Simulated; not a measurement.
**Geometry relaxation, with input and output: ZnSnP₂ (part 1 of 3)**

- system: ZnSnP₂ (slab, 28 atoms in the cell)
- method: DFT PBEsol, scalar-relativistic, plane waves, PAW, no spin polarisation

The structure derives from a Materials Project entry. Figures and captions count atoms from 1; the log counts them from 0 in places.

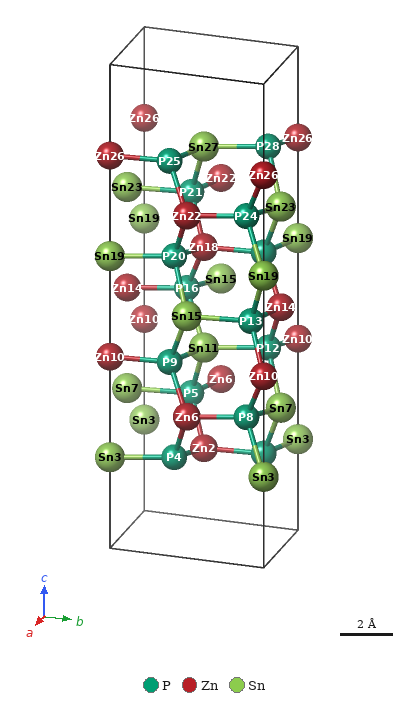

Fig. 1: The structure as given in the input (ball-and-stick view of the cell of the calculation, with the vacuum cut short, seen slightly off an axis; atoms are numbered from 1 in the order of the input).

Key numbers

| quantity | value |
| --- | --- |
| outcome | converged |
| electrons treated | 252 |
| free energy | −74975.9032 eV |
| vacuum level above the Fermi level, top face | 4.90 eV |
| vacuum level above the Fermi level, bottom face | 4.90 eV |
| Fermi energy | 1.493 eV |
| gap on the k-point mesh | 0.47 eV |
| final volume | 1216.22 Å³ |
| vacuum level above the Fermi level (upper face) | 4.90 eV |
| largest force (length of the vector) at the end | 0.017 eV/Å |
| hardware | 4 threads of Arm Neoverse V2, 24 GiB of memory available, shared host |
| wall time | 8.8 min (CPU time 35 min) |
| peak memory | 4.1 GiB |

The program warns: the exchange-correlation potential is rough where the density is thin.

Input file
```yaml
crystal:
  lattice:
    - [6.9009150956, 0.0, 0.0]
    - [2.3217412712, 6.4986265185, 0.0]
    - [0.0, 0.0, 27.11973575]
  atoms:
    - { symbol: P, position: [0.3872567003, 0.8627432997, 0.2765513672] }
    - { symbol: Zn, position: [0.5, 0.5, 0.2801443076] }
    - { symbol: Sn, position: [0.0, 0.0, 0.2801443076] }
    - { symbol: P, position: [0.8627432997, 0.3872567003, 0.2837372481] }
    - { symbol: P, position: [0.3627432997, 0.3872567003, 0.349836598] }
    - { symbol: Zn, position: [0.0, 0.5, 0.3534295384] }
    - { symbol: Sn, position: [0.5, 0.0, 0.3534295384] }
    - { symbol: P, position: [0.8872567003, 0.8627432997, 0.3570224789] }
    - { symbol: P, position: [0.8872567003, 0.3627432997, 0.4231218288] }
    - { symbol: Zn, position: [0.0, 0.0, 0.4267147692] }
    - { symbol: Sn, position: [0.5, 0.5, 0.4267147692] }
    - { symbol: P, position: [0.3627432997, 0.8872567003, 0.4303077097] }
    - { symbol: P, position: [0.8627432997, 0.8872567003, 0.4964070596] }
    - { symbol: Zn, position: [0.5, 0.0, 0.5] }
    - { symbol: Sn, position: [0.0, 0.5, 0.5] }
    - { symbol: P, position: [0.3872567003, 0.3627432997, 0.5035929404] }
    - { symbol: P, position: [0.3872567003, 0.8627432997, 0.5696922903] }
    - { symbol: Zn, position: [0.5, 0.5, 0.5732852308] }
    - { symbol: Sn, position: [0.0, 0.0, 0.5732852308] }
    - { symbol: P, position: [0.8627432997, 0.3872567003, 0.5768781712] }
    - { symbol: P, position: [0.3627432997, 0.3872567003, 0.6429775211] }
    - { symbol: Zn, position: [0.0, 0.5, 0.6465704616] }
    - { symbol: Sn, position: [0.5, 0.0, 0.6465704616] }
    - { symbol: P, position: [0.8872567003, 0.8627432997, 0.650163402] }
    - { symbol: P, position: [0.8872567003, 0.3627432997, 0.7162627519] }
    - { symbol: Zn, position: [0.0, 0.0, 0.7198556924] }
    - { symbol: Sn, position: [0.5, 0.5, 0.7198556924] }
    - { symbol: P, position: [0.3627432997, 0.8872567003, 0.7234486328] }
basis:
  ecutwfc: 420
kpoints:
  mp_grid: { grid: [4, 4, 1] }
hamiltonian:
  xc: pbesol
scf:
  occupations: { method: gaussian, width: 0.05 }
output:
  forces: true
  eigenvalues: true
  write_density: true
  write_potential: true
  elf: true
  volumetric_format: npy
relax:
  adjacent_minimum: "off"
  f_tol: 0.02
  max_steps: 60
efield:
  axis: 3
  dipole_correction: true
```

Command:
```bash
dft run input.yaml --threads 4 --pin off --max-ram 10240MiB --backend cpu --events-out ev --progress --plain --runs-dir out
```

Log
```
Engine: dft, aarch64-unknown-linux-gnu
Pseudopotentials: kind: paw
Pseudopotential: P, paw, valence charge 5, recommended cutoff 420 eV (normal), P.paw
Pseudopotential: Zn, paw, valence charge 12, recommended cutoff 420 eV (normal), Zn.paw
Pseudopotential: Sn, paw, valence charge 14, recommended cutoff 420 eV (normal), Sn.paw
Functional definition: PBEsol
  exchange = pbesol_x
  correlation = pbesol_c
Crystal: 28 atoms, lattice volume = 1216.224 Å³
Basis set: ecut = 420 eV, 23801 PW (Γ), exchange–correlation on 96×96×384 points (8 copies of the dense FFT grid, shifted against one another)
Bands: 154, of which v1, the nominal top of the filled ones, is band 126 counted from 1 (125 counted from 0)
Symmetry: 1 space group operations
k-points: 10 of 16 (time reversal used)
Non-local potential: P, projectors of the file, l = 0: 2, l = 1: 2, l = 2: 2
Non-local potential: Zn, projectors of the file, l = 0: 2, l = 1: 2, l = 2: 3, l = 3: 1
Non-local potential: Sn, projectors of the file, l = 0: 2, l = 1: 2, l = 2: 2, l = 3: 2
PAW form: soft (Blöchl's): semilocal exchange-correlation on the pseudo side does not see the compensation charge
PAW frozen core: P, regenerated for the run's functional, and the local potential with it (the file was generated under x = pbe(κ = 0.804, μ = 0.2195149727645171), c = pbe(β = 0.06672455060314922))
PAW frozen core: Zn, regenerated for the run's functional, and the local potential with it (the file was generated under x = pbe(κ = 0.804, μ = 0.2195149727645171), c = pbe(β = 0.06672455060314922))
PAW frozen core: Sn, regenerated for the run's functional, and the local potential with it (the file was generated under x = pbe(κ = 0.804, μ = 0.2195149727645171), c = pbe(β = 0.06672455060314922))
PAW one-centre angular grid: P, 110 points (default); XC on 64 Gauss nodes
PAW one-centre angular grid: Zn, 590 points (default); XC on 64 Gauss nodes
PAW one-centre angular grid: Sn, 590 points (default); XC on 64 Gauss nodes
Initial density: superposition of atomic densities (neutral atoms: chi_scale 0, normalization atom), corrected by the library's trained network
Initial wavefunctions: pseudopotential atomic-orbital guess
Functional: x = pbesol(κ = 0.804, μ = 0.12345679012345678), c = pbesol(β = 0.046)
SCF iter   1: F=—  HF=-74973.727801 eV  |F-HF|=—  |Δ(HF+E_count)|=         —  Δρ=3.02e-3  dr2=1.82e-1  ethr=1.77e-3  p=0.000 e·Å  D=8.67e-14 V/Å  ΔV_dip=-0.00 eV  dr2_dipole=9.25e-7  V_vac-E_F(+/−)=4.83/4.83 eV  ⟨swp⟩=8.1  Hψ=7233  notcnv=0  defer=157
efield: sawtooth ramp at fractional position 0.9500 (placed from the atoms, in the widest stretch of the axis that holds none; the zero of the levels goes with the place), width 0.1000; the density the first Hamiltonian is built on has a dipole p = 0.000 e·Å; the dipole correction subtracts the counter field D = 8.67e-14 V/Å, which shifts the + side's vacuum level by -0.00 eV against the − side's; the planar-averaged density in the ramp window peaks in size at 3.0e-5 e/Å³
preconditioner: auto → LDOS  [insulator: Δε(μ)=0.161 eV  Ē_g=12.921 eV  σ=0.050 eV  W_gap=0.57  n_scr=202 (ndim 8)  ℏωp=16.9 eV  f_vac=0.446  D(μ)=9.23/eV (n_scr^D=36)  ε∞_Penn≈2.7  β→1.0]
SCF iter   2: F=—  HF=-74973.705273 eV  |F-HF|=—  |Δ(HF+E_count)|=   2.25e-2  Δρ=2.53e-3  dr2=8.00e-2  ethr=7.22e-5  p=0.000 e·Å  D=8.07e-6 V/Å  ΔV_dip=-0.00 eV  dr2_dipole=2.69e-6  V_vac-E_F(+/−)=4.88/4.88 eV  ⟨swp⟩=2.3  Hψ=2881  notcnv=0  defer=205
SCF iter   3: F=—  HF=-74973.684905 eV  |F-HF|=—  |Δ(HF+E_count)|=   2.04e-2  Δρ=1.39e-3  dr2=1.85e-2  ethr=3.17e-5  p=0.000 e·Å  D=9.77e-7 V/Å  ΔV_dip=-0.00 eV  dr2_dipole=3.85e-8  V_vac-E_F(+/−)=4.86/4.86 eV  ⟨swp⟩=2.0  Hψ=2318  notcnv=0  defer=205
SCF iter   4: F=—  HF=-74973.678606 eV  |F-HF|=—  |Δ(HF+E_count)|=   6.30e-3  Δρ=3.10e-4  dr2=2.65e-3  ethr=7.35e-6  p=0.000 e·Å  D=3.30e-7 V/Å  ΔV_dip=-0.00 eV  dr2_dipole=8.49e-10  V_vac-E_F(+/−)=4.86/4.86 eV  ⟨swp⟩=2.0  Hψ=2510  notcnv=0  defer=205
SCF iter   5: F=—  HF=-74973.678691 eV  |F-HF|=—  |Δ(HF+E_count)|=   8.48e-5  Δρ=1.72e-4  dr2=6.23e-4  ethr=1.05e-6  p=-0.000 e·Å  D=-6.39e-8 V/Å  ΔV_dip=0.00 eV  dr2_dipole=3.63e-11  V_vac-E_F(+/−)=4.86/4.86 eV  ⟨swp⟩=2.0  Hψ=2159  notcnv=0  defer=204
SCF iter   6: F=—  HF=-74973.678630 eV  |F-HF|=—  |Δ(HF+E_count)|=   6.03e-5  Δρ=8.15e-5  dr2=1.07e-4  ethr=2.47e-7  p=-0.000 e·Å  D=-1.66e-7 V/Å  ΔV_dip=0.00 eV  dr2_dipole=2.57e-10  V_vac-E_F(+/−)=4.87/4.87 eV  ⟨swp⟩=2.0  Hψ=2110  notcnv=0  defer=204
SCF iter   7: F=—  HF=-74973.678623 eV  |F-HF|=—  |Δ(HF+E_count)|=   7.04e-6  Δρ=2.72e-5  dr2=1.65e-5  ethr=4.23e-8  p=-0.000 e·Å  D=-1.14e-7 V/Å  ΔV_dip=0.00 eV  dr2_dipole=1.03e-11  V_vac-E_F(+/−)=4.87/4.87 eV  ⟨swp⟩=2.0  Hψ=2200  notcnv=0  defer=204
SCF iter   8: F=-74973.678626 eV  HF=-74973.678627 eV  |F-HF|=1.13e-6  |Δ(HF+E_count)|=   3.93e-6  Δρ=1.22e-5  dr2=2.94e-6  ethr=3.97e-9  p=-0.000 e·Å  D=-3.40e-8 V/Å  ΔV_dip=0.00 eV  dr2_dipole=1.88e-11  V_vac-E_F(+/−)=4.87/4.87 eV  ⟨swp⟩=25.6  Hψ=19754  notcnv=0
SCF 1 converged in 8 iterations: F = -74973.678626 eV  dr2 = 2.94e-6
  greatest PAW one-centre occupation: 0.992 electrons in one spin orbital (limit 2), on the Sn atom at site 2 (counted from 0), in its partial waves of l = 2
relax step   1: F+E_penalty+E_count = -74973.67862609 eV  Δ(F+E_penalty+E_count) = +0.000e0 eV  max|allowed force component| = 1.108e0 eV/Å  Δτ_max = 0.0000 Å  (8 SCF iters, dr2 threshold 1.00e-5 eV, accepted)
Initial density: handed on by an earlier stage of this run
Initial wavefunctions: those handed on with the density
iter 1 solved again at ethr=2.05e-4 eV; its pass at ethr=3.10e-3 eV (dr2=5.18e-1 eV) is discarded
SCF iter   1: F=—  HF=-74974.979653 eV  |F-HF|=—  |Δ(HF+E_count)|=         —  Δρ=4.50e-3  dr2=5.21e-1  ethr=2.05e-4  p=-0.000 e·Å  D=-3.40e-8 V/Å  ΔV_dip=0.00 eV  dr2_dipole=2.11e-11  V_vac-E_F(+/−)=4.74/4.74 eV  ⟨swp⟩=1.2  Hψ=6382  notcnv=0  defer=198
efield: sawtooth ramp at fractional position 0.9500 (handed on by an earlier solve), width 0.1000; the density the first Hamiltonian is built on has a dipole p = -0.000 e·Å; the dipole correction subtracts the counter field D = -3.40e-8 V/Å, which shifts the + side's vacuum level by +0.00 eV against the − side's; the planar-averaged density in the ramp window peaks in size at 3.9e-6 e/Å³
preconditioner: auto → Resta (q_TF=auto, 2.099 Å⁻¹)  ε∞=2.7  [insulator: Δε(μ)=0.339 eV  Ē_g=12.979 eV  σ=0.050 eV  W_gap=1.00  n_scr=202 (ndim 8)  ℏωp=16.9 eV  f_vac=0.450  D(μ)=0.00/eV (n_scr^D=0)  ε∞_Penn≈2.7  vacuum switching on, ρ_ref=1.2e-2 e/Å³]
SCF iter   2: F=—  HF=-74974.879492 eV  |F-HF|=—  |Δ(HF+E_count)|=   1.00e-1  Δρ=2.00e-3  dr2=1.12e-1  ethr=2.05e-4  p=-0.000 e·Å  D=-4.38e-7 V/Å  ΔV_dip=0.00 eV  dr2_dipole=3.57e-10  V_vac-E_F(+/−)=4.72/4.72 eV  ⟨swp⟩=3.8  Hψ=2740  notcnv=0  defer=198
SCF iter   3: F=—  HF=-74974.870918 eV  |F-HF|=—  |Δ(HF+E_count)|=   8.57e-3  Δρ=1.16e-3  dr2=5.72e-2  ethr=4.43e-5  p=0.000 e·Å  D=1.45e-6 V/Å  ΔV_dip=-0.00 eV  dr2_dipole=1.79e-9  V_vac-E_F(+/−)=4.83/4.83 eV  ⟨swp⟩=2.7  Hψ=1735  notcnv=0  defer=198
SCF iter   4: F=—  HF=-74974.867028 eV  |F-HF|=—  |Δ(HF+E_count)|=   3.89e-3  Δρ=5.43e-4  dr2=1.25e-2  ethr=2.27e-5  p=-0.000 e·Å  D=-2.26e-6 V/Å  ΔV_dip=0.00 eV  dr2_dipole=7.18e-9  V_vac-E_F(+/−)=4.80/4.80 eV  ⟨swp⟩=2.0  Hψ=1805  notcnv=0  defer=210
SCF iter   5: F=—  HF=-74974.866303 eV  |F-HF|=—  |Δ(HF+E_count)|=   7.25e-4  Δρ=1.82e-4  dr2=4.49e-4  ethr=4.94e-6  p=0.000 e·Å  D=5.19e-6 V/Å  ΔV_dip=-0.00 eV  dr2_dipole=3.58e-8  V_vac-E_F(+/−)=4.82/4.82 eV  ⟨swp⟩=2.0  Hψ=1645  notcnv=0  defer=210
SCF iter   6: F=—  HF=-74974.866464 eV  |F-HF|=—  |Δ(HF+E_count)|=   1.61e-4  Δρ=8.70e-5  dr2=1.48e-4  ethr=1.78e-7  p=-0.000 e·Å  D=-2.45e-5 V/Å  ΔV_dip=0.00 eV  dr2_dipole=8.10e-7  V_vac-E_F(+/−)=4.83/4.83 eV  ⟨swp⟩=2.8  Hψ=2199  notcnv=0  defer=210
SCF iter   7: F=-74974.866460 eV  HF=-74974.866474 eV  |F-HF|=1.41e-5  |Δ(HF+E_count)|=   9.69e-6  Δρ=3.71e-5  dr2=2.19e-5  ethr=3.05e-8  p=0.000 e·Å  D=6.22e-5 V/Å  ΔV_dip=-0.00 eV  dr2_dipole=4.99e-6  V_vac-E_F(+/−)=4.83/4.83 eV  ⟨swp⟩=22.3  Hψ=18379  notcnv=0
SCF 2 converged in 7 iterations: F = -74974.866460 eV  dr2 = 2.19e-5
[... from here on the iterations of each SCF are left out, up to the last one ...]
relax step   2: F+E_penalty+E_count = -74974.86645991 eV  Δ(F+E_penalty+E_count) = -1.188e0 eV  max|allowed force component| = 8.397e-1 eV/Å  Δτ_max = 0.1909 Å  (7 SCF iters, dr2 threshold 7.67e-5 eV, accepted)
efield: sawtooth ramp at fractional position 0.9500 (handed on by an earlier solve), width 0.1000; the density the first Hamiltonian is built on has a dipole p = 0.000 e·Å; the dipole correction subtracts the counter field D = 6.22e-5 V/Å, which shifts the + side's vacuum level by -0.00 eV against the − side's; the planar-averaged density in the ramp window peaks in size at 1.1e-6 e/Å³
preconditioner: auto → Resta (q_TF=auto, 2.099 Å⁻¹)  ε∞=2.7  [insulator: Δε(μ)=0.521 eV  Ē_g=13.000 eV  σ=0.050 eV  W_gap=1.00  n_scr=202 (ndim 8)  ℏωp=16.9 eV  f_vac=0.453  D(μ)=0.00/eV (n_scr^D=0)  ε∞_Penn≈2.7  vacuum switching on, ρ_ref=1.2e-2 e/Å³]
SCF 3 converged in 7 iterations: F = -74975.586692 eV  dr2 = 1.76e-5
  Residual-converged pass: ⟨swp⟩=1.0  Hψ=1580  notcnv=0  max |occ|·‖R‖ = 7.1e-9 eV (tolerance 1.0e-8 eV)  dr2=1.76e-5  dr2_onsite=7.73e-6  max |Δocc| = 1.0e-20
relax step   3: F+E_penalty+E_count = -74975.58669208 eV  Δ(F+E_penalty+E_count) = -7.202e-1 eV  max|allowed force component| = 5.310e-1 eV/Å  Δτ_max = 0.1951 Å  (7 SCF iters, dr2 threshold 4.41e-5 eV, accepted)
efield: sawtooth ramp at fractional position 0.9500 (handed on by an earlier solve), width 0.1000; the density the first Hamiltonian is built on has a dipole p = -0.000 e·Å; the dipole correction subtracts the counter field D = -2.73e-5 V/Å, which shifts the + side's vacuum level by +0.00 eV against the − side's; the planar-averaged density in the ramp window peaks in size at 4.5e-6 e/Å³
preconditioner: auto → Resta (q_TF=auto, 2.099 Å⁻¹)  ε∞=2.7  [insulator: Δε(μ)=0.505 eV  Ē_g=13.017 eV  σ=0.050 eV  W_gap=1.00  n_scr=202 (ndim 8)  ℏωp=16.9 eV  f_vac=0.458  D(μ)=0.00/eV (n_scr^D=0)  ε∞_Penn≈2.7  vacuum switching on, ρ_ref=1.2e-2 e/Å³]
SCF 4 converged in 6 iterations: F = -74975.873169 eV  dr2 = 6.38e-5
  Residual-converged pass: ⟨swp⟩=1.1  Hψ=1581  notcnv=0  max |occ|·‖R‖ = 6.9e-9 eV (tolerance 1.0e-8 eV)  dr2=6.38e-5  dr2_onsite=9.90e-6  max |Δocc| = 3.0e-20
relax step   4: F+E_penalty+E_count = -74975.87316885 eV  Δ(F+E_penalty+E_count) = -2.865e-1 eV  max|allowed force component| = 2.071e-1 eV/Å  Δτ_max = 0.1949 Å  (6 SCF iters, dr2 threshold 1.00e-4 eV, accepted)
efield: sawtooth ramp at fractional position 0.9500 (handed on by an earlier solve), width 0.1000; the density the first Hamiltonian is built on has a dipole p = 0.001 e·Å; the dipole correction subtracts the counter field D = 2.18e-4 V/Å, which shifts the + side's vacuum level by -0.01 eV against the − side's; the planar-averaged density in the ramp window peaks in size at 3.3e-6 e/Å³
preconditioner: auto → Resta (q_TF=auto, 2.099 Å⁻¹)  ε∞=2.7  [insulator: Δε(μ)=0.479 eV  Ē_g=13.043 eV  σ=0.050 eV  W_gap=1.00  n_scr=202 (ndim 8)  ℏωp=16.9 eV  f_vac=0.459  D(μ)=0.00/eV (n_scr^D=0)  ε∞_Penn≈2.7  vacuum switching on, ρ_ref=1.2e-2 e/Å³]
SCF 5 converged in 7 iterations: F = -74975.898909 eV  dr2 = 1.60e-6
relax step   5: F+E_penalty+E_count = -74975.89890931 eV  Δ(F+E_penalty+E_count) = -2.574e-2 eV  max|allowed force component| = 7.788e-2 eV/Å  Δτ_max = 0.0469 Å  (7 SCF iters, dr2 threshold 6.53e-6 eV, accepted)
efield: sawtooth ramp at fractional position 0.9500 (handed on by an earlier solve), width 0.1000; the density the first Hamiltonian is built on has a dipole p = -0.000 e·Å; the dipole correction subtracts the counter field D = -1.67e-5 V/Å, which shifts the + side's vacuum level by +0.00 eV against the − side's; the planar-averaged density in the ramp window peaks in size at 1.7e-6 e/Å³
preconditioner: auto → Resta (q_TF=auto, 2.099 Å⁻¹)  ε∞=2.7  [insulator: Δε(μ)=0.471 eV  Ē_g=13.042 eV  σ=0.050 eV  W_gap=1.00  n_scr=202 (ndim 8)  ℏωp=16.9 eV  f_vac=0.457  D(μ)=0.00/eV (n_scr^D=0)  ε∞_Penn≈2.7  vacuum switching on, ρ_ref=1.2e-2 e/Å³]
SCF 6 converged in 8 iterations: F = -74975.894845 eV  dr2 = 1.40e-7
relax step   6: F+E_penalty+E_count = -74975.89484455 eV  Δ(F+E_penalty+E_count) = +4.065e-3 eV  max|allowed force component| = 7.440e-2 eV/Å  Δτ_max = 0.0650 Å  (8 SCF iters, dr2 threshold 8.58e-7 eV, rejected (line search))
SCF iter   1: F=—  HF=-74975.905905 eV  |F-HF|=—  |Δ(HF+E_count)|=         —  Δρ=8.89e-4  dr2=1.07e-2  ethr=3.96e-5  p=-0.000 e·Å  D=-6.01e-6 V/Å  ΔV_dip=0.00 eV  dr2_dipole=4.99e-8  V_vac-E_F(+/−)=4.90/4.90 eV  ⟨swp⟩=4.0  Hψ=3230  notcnv=0  defer=197
efield: sawtooth ramp at fractional position 0.9500 (handed on by an earlier solve), width 0.1000; the density the first Hamiltonian is built on has a dipole p = -0.000 e·Å; the dipole correction subtracts the counter field D = -6.01e-6 V/Å, which shifts the + side's vacuum level by +0.00 eV against the − side's; the planar-averaged density in the ramp window peaks in size at 2.7e-6 e/Å³
preconditioner: auto → Resta (q_TF=auto, 2.099 Å⁻¹)  ε∞=2.7  [insulator: Δε(μ)=0.463 eV  Ē_g=13.037 eV  σ=0.050 eV  W_gap=1.00  n_scr=202 (ndim 8)  ℏωp=16.9 eV  f_vac=0.458  D(μ)=0.00/eV (n_scr^D=0)  ε∞_Penn≈2.7  vacuum switching on, ρ_ref=1.2e-2 e/Å³]
SCF iter   2: F=—  HF=-74975.903218 eV  |F-HF|=—  |Δ(HF+E_count)|=   2.69e-3  Δρ=4.33e-4  dr2=1.92e-3  ethr=4.23e-6  p=0.000 e·Å  D=1.92e-5 V/Å  ΔV_dip=-0.00 eV  dr2_dipole=1.25e-7  V_vac-E_F(+/−)=4.91/4.91 eV  ⟨swp⟩=2.6  Hψ=2732  notcnv=0  defer=197
SCF iter   3: F=—  HF=-74975.902997 eV  |F-HF|=—  |Δ(HF+E_count)|=   2.21e-4  Δρ=1.46e-4  dr2=1.59e-3  ethr=7.61e-7  p=-0.000 e·Å  D=-5.68e-5 V/Å  ΔV_dip=0.00 eV  dr2_dipole=1.82e-6  V_vac-E_F(+/−)=4.89/4.89 eV  ⟨swp⟩=2.0  Hψ=2066  notcnv=0  defer=197
SCF iter   4: F=—  HF=-74975.902826 eV  |F-HF|=—  |Δ(HF+E_count)|=   1.71e-4  Δρ=6.20e-5  dr2=1.27e-4  ethr=6.32e-7  p=0.000 e·Å  D=3.82e-5 V/Å  ΔV_dip=-0.00 eV  dr2_dipole=7.21e-7  V_vac-E_F(+/−)=4.91/4.91 eV  ⟨swp⟩=2.0  Hψ=1638  notcnv=0  defer=197
SCF iter   5: F=—  HF=-74975.902829 eV  |F-HF|=—  |Δ(HF+E_count)|=   2.61e-6  Δρ=2.32e-5  dr2=7.19e-6  ethr=5.05e-8  p=-0.000 e·Å  D=-3.96e-5 V/Å  ΔV_dip=0.00 eV  dr2_dipole=9.82e-7  V_vac-E_F(+/−)=4.90/4.90 eV  ⟨swp⟩=2.9  Hψ=2117  notcnv=0  defer=197
SCF iter   6: F=—  HF=-74975.903166 eV  |F-HF|=—  |Δ(HF+E_count)|=   3.38e-4  Δρ=9.16e-6  dr2=2.69e-6  ethr=2.85e-9  p=0.000 e·Å  D=5.72e-5 V/Å  ΔV_dip=-0.00 eV  dr2_dipole=1.68e-6  V_vac-E_F(+/−)=4.90/4.90 eV  ⟨swp⟩=2.6  Hψ=2269  notcnv=0  defer=197
SCF iter   7: F=—  HF=-74975.903166 eV  |F-HF|=—  |Δ(HF+E_count)|=   1.24e-7  Δρ=4.64e-6  dr2=5.86e-7  ethr=1.07e-9  p=-0.000 e·Å  D=-2.15e-5 V/Å  ΔV_dip=0.00 eV  dr2_dipole=2.98e-7  V_vac-E_F(+/−)=4.90/4.90 eV  ⟨swp⟩=2.0  Hψ=1694  notcnv=0  defer=197
SCF iter   8: F=-74975.903166 eV  HF=-74975.903166 eV  |F-HF|=1.75e-10  |Δ(HF+E_count)|=   2.11e-8  Δρ=2.53e-6  dr2=6.77e-8  ethr=3.97e-11  p=0.000 e·Å  D=1.24e-6 V/Å  ΔV_dip=-0.00 eV  dr2_dipole=1.18e-10  V_vac-E_F(+/−)=4.90/4.90 eV  ⟨swp⟩=18.8  Hψ=15121  notcnv=0
SCF 7 converged in 8 iterations: F = -74975.903166 eV  dr2 = 6.77e-8
relax step   7: F+E_penalty+E_count = -74975.90316624 eV  Δ(F+E_penalty+E_count) = -4.257e-3 eV  max|allowed force component| = 1.684e-2 eV/Å  Δτ_max = 0.0316 Å  (8 SCF iters, accepted)
```

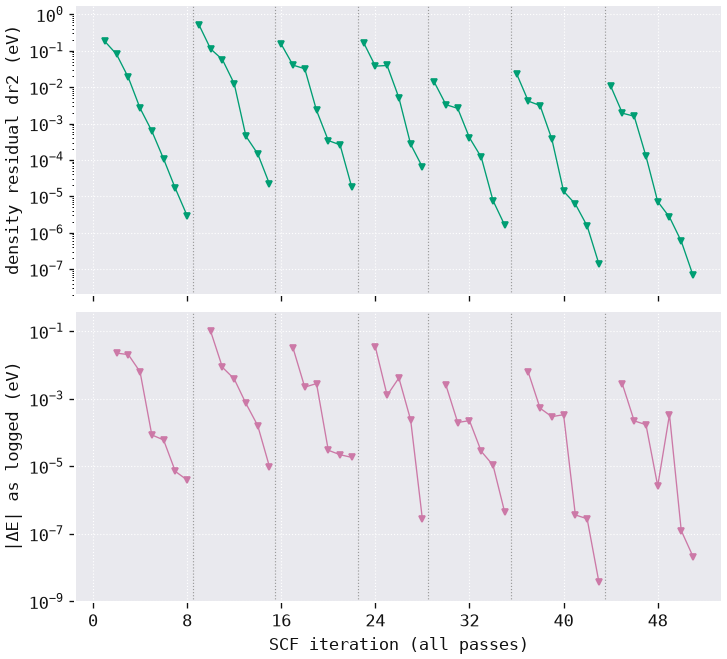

Fig. 2: Convergence of the self-consistent field: density residual dr2 and size of the energy change against the SCF iteration. The dotted lines part the SCF passes of the relaxation: geometry steps, rejected trials and re-solves on a re-selected basis. The 7 passes take 6 to 8 iterations each, 51 in all.
